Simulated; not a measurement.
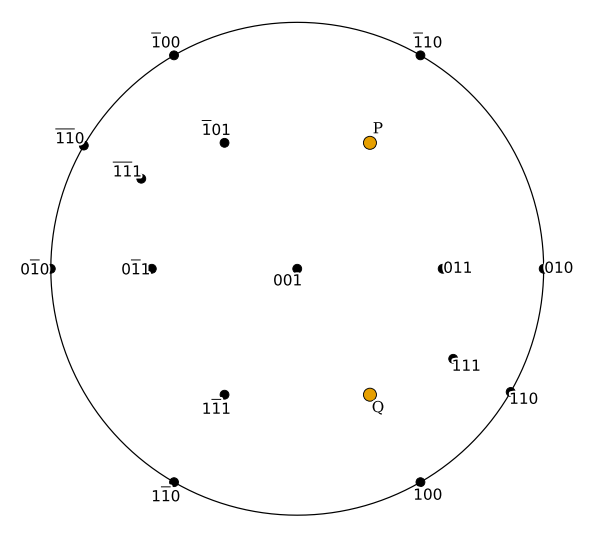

Crystal: Mg3As2, the geometry relaxed with DFT PBE+D3(BJ), scalar-relativistic, plane waves, PAW. Stereographic projection of plane normals (upper hemisphere) centred on (0 0 1). Geometry calculated from the standardised cell; symmetry tolerance 0.002 Å.

a = 4.230 Å, b = 4.230 Å, c = 6.634 Å, α = 90.00°, β = 90.00°, γ = 120.00°.

> Index the poles marked P, Q.

P is (−1 1 1), in four indices (−1 1 0 1), 61.1° from the centre; Q is (1 0 1), in four indices (1 0 −1 1), 61.1° from the centre.

> What is the angle between the normals of (−1 1 1) and (1 1 0), and what are their d_hkl = 1/|g|?

90.0°; d = 3.207 Å and 2.115 Å.

Timing: the PBE+D3(BJ) cell relaxation behind this (5 atoms in its input) took 50 s of wall time on one thread of Arm Neoverse V1. The host was shared, so the time is rough. The program was a development build.
